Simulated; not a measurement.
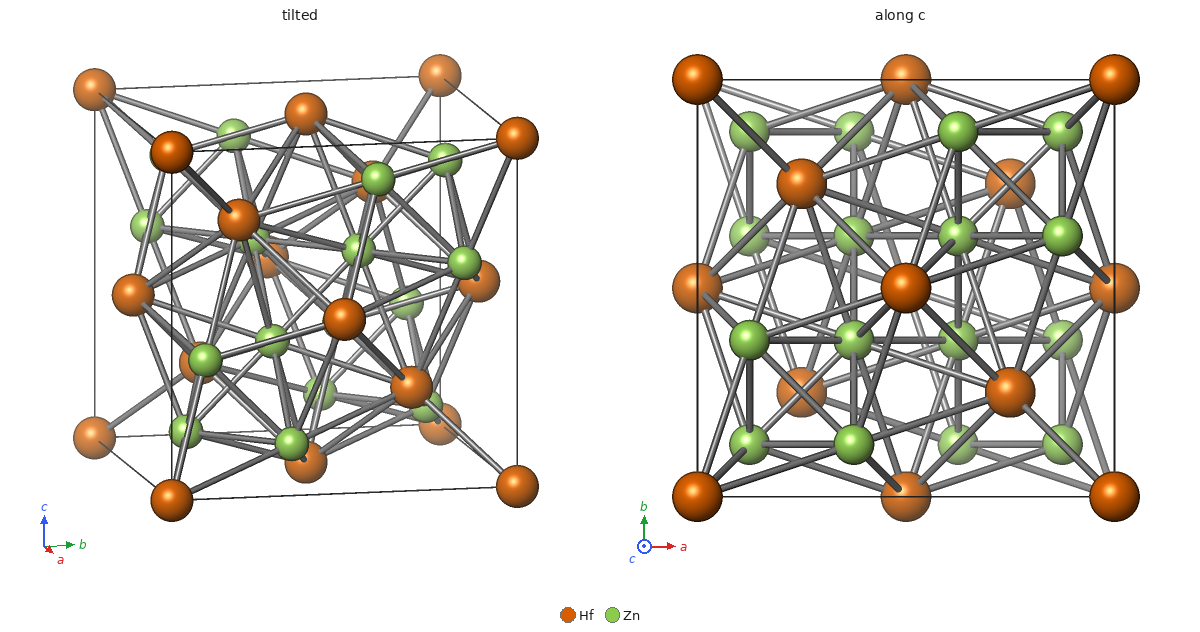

This ball-and-stick model is shown slightly off an axis and along the c axis. The conventional unit cell is outlined; an atom on or near a face, edge or corner is repeated at each equivalent position. Cell: a = 7.23 Å, b = 7.23 Å, c = 7.23 Å, α = 90.00°, β = 90.00°, γ = 90.00°.

Origin of the cell: a structure as deposited in the Crystallography Open Database. Earlier steps of the study, as a rule a relaxation of our own, may have changed the cell and positions, so they can lie some per cent off the listed ones. It was the input of a calculation with the program.

Q: Describe the crystal.

A: The stoichiometry is HfZn2. The atoms follow space group Fd-3m (No. 227); the Bravais lattice is face-centred cubic. Prototype: cubic Laves phase (C15, MgCu₂ type). The cell comprises 8 formula units: 8 Hf, 16 Zn. The coordination shell of Hf holds twelve Zn and four Hf (about 3.0 Å to Zn, 3.1 Å to Hf). Zn bonds to six Hf and six Zn (about 3.0 Å to Hf, 2.6 Å to Zn). The bonds build a three-dimensional framework.

Results below were computed with DFT PBEsol, scalar-relativistic, plane waves, PAW; the settings were a kinetic-energy cutoff of 420 eV, k-points about 0.19 Å⁻¹ apart, Gaussian smearing of 0.1 eV, no spin polarisation.

Q: What is the electronic character?

A: No gap: in this calculation bands cross the Fermi level.

Q: What net charge does each kind of atom have (Bader)?

A: Hf +0.99 e; Zn -0.50 e.

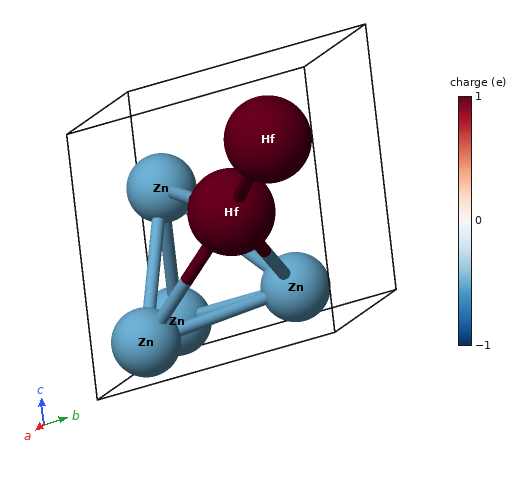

The atoms coloured by those charges. The run's cell of 6 atoms is drawn, so axes and origin can differ from the first picture.

Q: Can this geometry be taken as optimised?

A: Yes. All forces vanish to within 0.01 eV/Å. The pressure is 0.0 GPa, close to zero.

A run of the PBEsol single point behind this (6 atoms in its input) took 80 s of wall time on one thread of Arm Neoverse V1, with a peak memory of 0.56 GiB. The command was `dft run input.yaml --threads 1 --pin off --max-ram 2560MiB --backend cpu --events-out ev --progress --plain --runs-dir out`. The host was shared, and the program was a development build.
